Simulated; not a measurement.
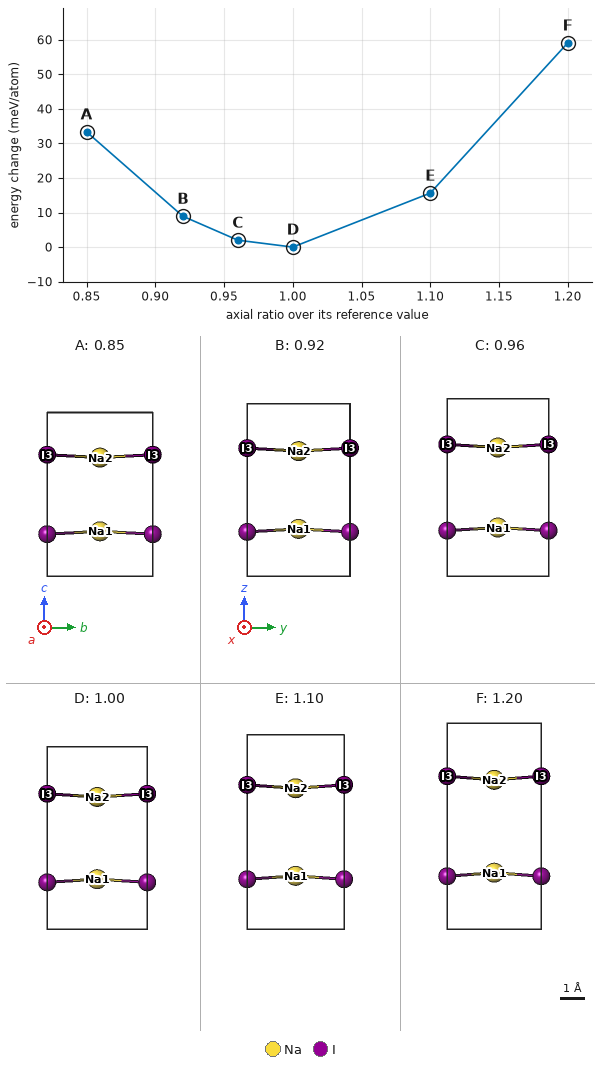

A scan of crystalline NaI (Pmma): the ratio of the cell's length along z to its lengths across, counted as 1 for the reference, is changed at fixed volume (a c/a path), with the atoms kept at their fractional coordinates. x, y and z are the Cartesian axes of the input. The lettered frames are marked on the plot. Style: ball-and-stick. Shown: the cell of the calculation, along the a axis.

Level of theory: DFT PBE+D3(BJ), scalar-relativistic, plane waves, PAW. Set-up: plane-wave cutoff 420 eV; k-point mesh 6 × 6 × 4; occupations gaussian; smearing width 0.05 eV; no spin polarisation. Energies (free energies at the smearing named) are counted from the cell as listed in its source, which wasn't relaxed.

Q: Describe the profile.

A: Of the computed points the lowest is at the relative ratio 1.00, 0.0 meV/atom. At the ends of the scan the energy is 33.3 meV/atom (0.85) and 59.1 meV/atom (1.20). The unrelaxed reference is under a pressure of −0.9 GPa. The distortion keeps the space group Pmma. At the relative ratio 1.20 the cell of the drawing goes a 4.622 → 4.350 Å, b 4.270 → 4.018 Å, c 7.798 → 8.806 Å.

Time and hardware: 6 of the runs behind this (PBE+D3(BJ) single point; inputs of 4 atoms) took 24 to 26 s of wall time each (median 25 s), on one thread (processor not recorded). Launch command: `dft run input.yaml --threads 1 --pin off --max-ram 1228MiB --backend cpu --events-out ev --progress --plain --runs-dir out`. The program was a development build.
